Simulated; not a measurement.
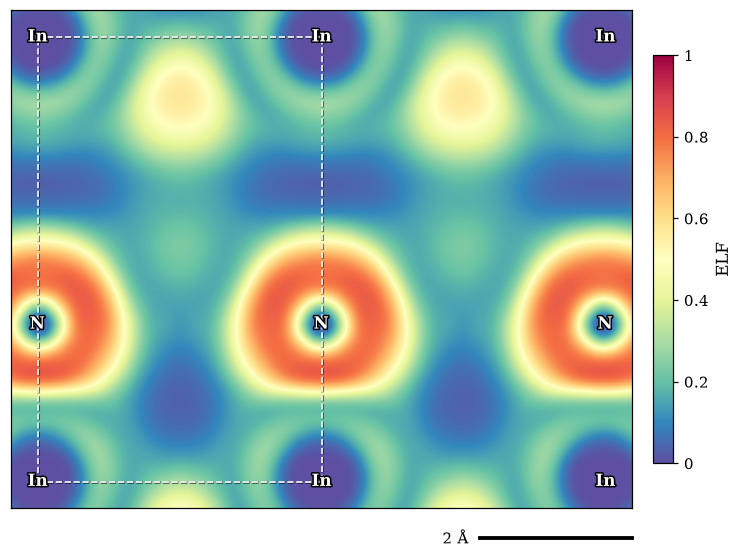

The picture shows: InN. Electron localisation function on the (010) plane of the conventional cell.

Space group P6₃mc; changed on purpose from its base cell (strained and moved within the space group); not relaxed (largest force 1.6 eV/Å); computed pressure about −11 GPa in this cell.

All numbers below come from an electronic-structure code, DFT PBEsol, scalar-relativistic, plane waves, PAW.

> Describe what can be read from this map.

Atoms in the plane: In and N.
In–N (2.07 Å): the ELF peaks at about 0.85 in the valence shell of N, 0.6 Å from its nucleus, and is about 0.25 at the midpoint (no localised pair shows between them).

> Metal or insulator at this level of theory?

It is metallic or semimetallic at this level of theory: no gap opens.

Time and hardware: the PBEsol single point behind this (4 atoms in its input) took 21 s on one thread of Arm Neoverse V2, with a peak memory of 0.42 GiB. The host was shared, so the time is rough. The program was a development build.
